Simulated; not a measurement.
## Single-point calculation of AlGaP₂

AlGaP₂ (4 atoms in the cell), computed with DFT PBE, scalar-relativistic, plane waves, PAW, no spin polarisation.

The structure derives from a Materials Project entry. Figures and captions count atoms from 1; the log counts them from 0 in places.

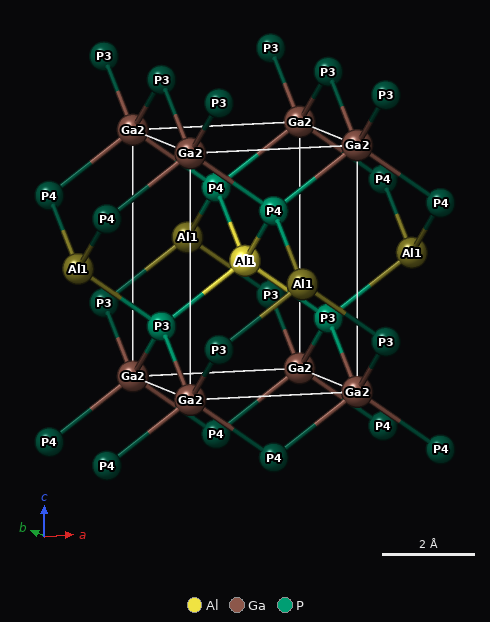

*The input geometry (ball-and-stick view of the cell of the calculation, seen slightly off an axis; neighbours outside the cell are drawn fainter; atoms are numbered from 1 in the order of the input). An atom can appear more than once, as a periodic image.*

Near neighbours in the periodic cell (some may lie outside the picture): Al has 4 P at 2.36 Å; Ga has 4 P at 2.37 Å; P has 2 Al at 2.36 Å and 2 Ga at 2.37 Å.

## Input
```yaml
crystal:
  lattice:
    - [3.86549234, 0.0, 0.0]
    - [0.0, 3.86549234, 0.0]
    - [0.0, 0.0, 5.45560781]
  atoms:
    - { symbol: Al, position: [0.5, 0.5, 0.5] }
    - { symbol: Ga, position: [0.0, 0.0, 0.0] }
    - { symbol: P, position: [0.0, 0.5, 0.2503912] }
    - { symbol: P, position: [0.5, 0.0, 0.7496088] }
basis:
  ecutwfc: 420
kpoints:
  mp_grid: { grid: [6, 6, 4] }
hamiltonian:
  xc: pbe
scf:
  occupations: { method: gaussian, width: 0.1 }
output:
  forces: true
  stress: true
  eigenvalues: true
```

Run on 4 threads of Intel Xeon (Sapphire Rapids), 32 GiB of memory available, shared host.

Launched with:
```bash
dft run input.yaml --threads 4 --pin off --max-ram 10240MiB --backend cpu --events-out ev --progress --plain --runs-dir out
```

## Log
```
Engine: dft, x86_64-unknown-linux-gnu
Pseudopotentials: kind: paw
Pseudopotential: Al, paw, valence charge 3, recommended cutoff 420 eV (normal), Al.paw
Pseudopotential: Ga, paw, valence charge 13, recommended cutoff 420 eV (normal), Ga.paw
Pseudopotential: P, paw, valence charge 5, recommended cutoff 420 eV (normal), P.paw
Functional definition: PBE
  parameter kappa = 0.804
  parameter beta = 0.06672455060314922
  exchange = pbe_x(kappa = kappa, mu = beta*pi^2/3)
  correlation = pbe_c(beta = beta)
Crystal: 4 atoms, lattice volume = 81.518 Å³
Basis set: ecut = 420 eV, 1611 PW (Γ), exchange–correlation on 54×54×80 points (8 copies of the dense FFT grid, shifted against one another)
Bands: 17, of which v1, the nominal top of the filled ones, is band 13 counted from 1 (12 counted from 0)
Symmetry: 8 space group operations
Space group: P-4m2 (ITA 115), of the structure as read, at distance tolerance 4.3e-5 Å
k-points: 30 of 144 (time reversal used)
Non-local potential: Al, projectors of the file, l = 0: 2, l = 1: 2, l = 2: 1
Non-local potential: Ga, projectors of the file, l = 0: 2, l = 1: 2, l = 2: 3, l = 3: 1
Non-local potential: P, projectors of the file, l = 0: 2, l = 1: 2, l = 2: 2
PAW form: soft (Blöchl's): semilocal exchange-correlation on the pseudo side does not see the compensation charge
PAW one-centre angular grid: Al, 110 points (default); XC on 64 Gauss nodes
PAW one-centre angular grid: Ga, 590 points (default); XC on 64 Gauss nodes
PAW one-centre angular grid: P, 110 points (default); XC on 64 Gauss nodes
Initial density: superposition of atomic densities (neutral atoms: chi_scale 0, normalization atom), corrected by the library's trained network
Initial wavefunctions: pseudopotential atomic-orbital guess
Functional: x = pbe(κ = 0.804, μ = 0.2195149727645171), c = pbe(β = 0.06672455060314922)
SCF iter   1: F=—  HF=-5833.973454 eV  |F-HF|=—  |Δ(HF+E_count)|=         —  Δρ=1.35e-3  dr2=2.50e-3  ethr=1.77e-3  ⟨swp⟩=6.7  Hψ=3096  notcnv=0
preconditioner: auto → none  [insulator: Δε(μ)=1.613 eV  Ē_g=12.246 eV  σ=0.100 eV  W_gap=1.00  n_scr=14 (ndim 8)  ℏωp=21.0 eV  f_vac=0.000  D(μ)=0.00/eV (n_scr^D=0)  ε∞_Penn≈3.9]
SCF iter   2: F=—  HF=-5833.970984 eV  |F-HF|=—  |Δ(HF+E_count)|=   2.47e-3  Δρ=7.84e-4  dr2=3.82e-4  ethr=9.63e-6  ⟨swp⟩=2.9  Hψ=1232  notcnv=0
SCF iter   3: F=—  HF=-5833.970915 eV  |F-HF|=—  |Δ(HF+E_count)|=   6.92e-5  Δρ=2.53e-4  dr2=4.05e-5  ethr=1.47e-6  ⟨swp⟩=2.0  Hψ=898  notcnv=0
SCF iter   4: F=—  HF=-5833.970895 eV  |F-HF|=—  |Δ(HF+E_count)|=   2.02e-5  Δρ=9.65e-5  dr2=6.81e-6  ethr=1.56e-7  ⟨swp⟩=3.0  Hψ=974  notcnv=0
SCF iter   5: F=—  HF=-5833.970902 eV  |F-HF|=—  |Δ(HF+E_count)|=   6.81e-6  Δρ=2.67e-5  dr2=7.68e-7  ethr=2.62e-8  ⟨swp⟩=2.8  Hψ=887  notcnv=0
SCF iter   6: F=—  HF=-5833.970902 eV  |F-HF|=—  |Δ(HF+E_count)|=   1.17e-7  Δρ=1.17e-5  dr2=1.00e-7  ethr=2.95e-9  ⟨swp⟩=2.0  Hψ=918  notcnv=0
SCF iter   7: F=-5833.970902 eV  HF=-5833.970902 eV  |F-HF|=5.28e-10  |Δ(HF+E_count)|=   8.98e-8  Δρ=2.50e-6  dr2=4.46e-9  ethr=3.85e-10  ⟨swp⟩=6.7  Hψ=2508  notcnv=0
SCF 1 converged in 7 iterations: F = -5833.970902 eV  dr2 = 4.46e-9
  greatest PAW one-centre occupation: 0.994 electrons in one spin orbital (limit 2), on the Ga atom at site 1 (counted from 0), in its partial waves of l = 2
```

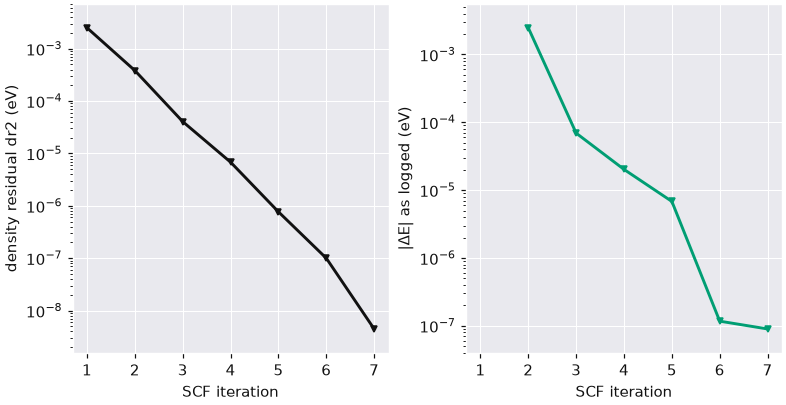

*Convergence of the self-consistent field: density residual dr2 and size of the energy change against the SCF iteration.*

The residual falls at every step.

```
SCF converged after 7 iterations
Free energy (F): -5833.970902 eV
Harris-Foulkes:  -5833.970902 eV  (|F-HF|=5.28e-10)
Internal energy: -5833.970902 eV  (E = F + TS)
E sigma→0 (E₀):  -5833.970902 eV
Fermi energy:    6.823515 eV
--- Per-component energies (eV) ---
  E_band       = -62.567068
  E_kinetic    = 280.015008
  E_local      = -2585.279873  (includes V_loc(G=0)·N_el)
  E_nonlocal   = 503.660485
  E_hartree    = 1189.376852
  E_xc         = -232.215310
  E_vxc        = -208.953877  (∫ρ·V_xc dr)
  E_paw        = -3595.533354  (= ΣΔE_a)
  E_vpaw       = -430.764705  (= ΣTr[D̂ρ^β])
  E_aug_tail   = -0.000106  (compensation charges beyond the density's cutoff)
  E_ewald      = -1393.994603
  E_smearing   = -0.000000  (= −TS)
  E_closure    = -0.000000  (closes the sum)
  Σ components = -5833.970902   (vs F -5833.970902, Δ=0.00e0)
--- Forces (eV/Å), atoms counted from 1 ---
  atom   1  Al    -0.00000000     0.00000000     0.00000000
  atom   2  Ga    -0.00000000     0.00000000     0.00000000
  atom   3  P      0.00000000     0.00000000     0.05312635
  atom   4  P      0.00000000     0.00000000    -0.05312635
  max |Σ_I F_I| component: 1.39e-17 eV/Å
--- Stress (GPa, compression-positive) ---
        2.081434       0.000000      -0.000000
        0.000000       2.081434       0.000000
       -0.000000       0.000000       2.043595
  P = ⅓ Tr σ = 2.0688 GPa (20.688 kbar)
--- Band table (eV; the first three rows and the last of 30) ---
  k-point 0: bands = ["-8.3621", "-8.2753", "-8.2753", "-8.2280", "-8.1970", "-5.9634", "-3.3118", "0.0161", "3.6267", "3.6267", "5.9677", "6.0099", "6.0099", "7.6965", "7.8670", "8.8431", "10.2327"]
  k-point 1: bands = ["-8.3646", "-8.2756", "-8.2756", "-8.2271", "-8.1970", "-5.7227", "-3.9620", "0.9286", "3.8592", "3.8592", "4.7194", "5.4642", "5.4642", "7.7780", "8.6543", "9.5449", "9.9349"]
  k-point 2: bands = ["-8.3670", "-8.2759", "-8.2759", "-8.2263", "-8.1970", "-5.1892", "-4.7974", "2.3695", "3.1396", "4.4080", "4.4080", "4.6647", "4.6647", "8.3148", "8.6949", "9.9256", "9.9595"]
  k-point 29: bands = ["-8.3360", "-8.3360", "-8.2419", "-8.2273", "-8.2023", "-3.2496", "-3.2496", "-0.2628", "0.8568", "2.5585", "2.7705", "2.9193", "2.9193", "10.5062", "10.5062", "11.1224", "11.7061"]
```

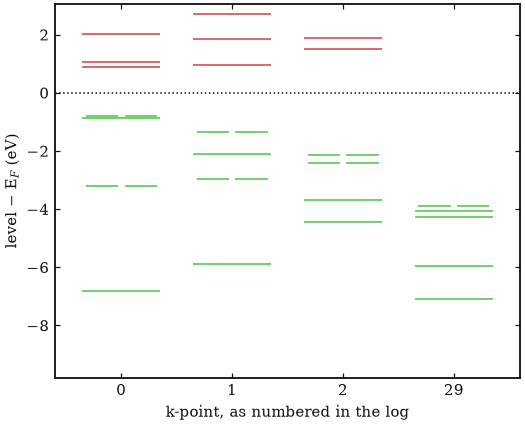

*Kohn–Sham levels near the Fermi level (dotted) at the few k-points that the log prints; levels within 0.02 eV of each other stand side by side.*

Among these points the highest filled and lowest empty levels are 1.69 eV apart; the gap on the full mesh, 1.63 eV, has an edge at a point that isn't printed.

## Summary

```json
{"quantity": "outcome", "value": "converged"}
{"quantity": "space group (tolerance 0.01 Å)", "value": "P-4m2 (115)"}
{"quantity": "electrons treated", "value": "26"}
{"quantity": "free energy", "value": "−5833.9709 eV"}
{"quantity": "Fermi energy", "value": "6.824 eV"}
{"quantity": "gap on the k-point mesh", "value": "1.63 eV"}
{"quantity": "pressure", "value": "2.07 GPa"}
{"quantity": "largest force (length of the vector)", "value": "0.053 eV/Å"}
{"quantity": "wall time", "value": "1.5 s (CPU time 5 s)"}
{"quantity": "peak memory", "value": "0.47 GiB"}
```
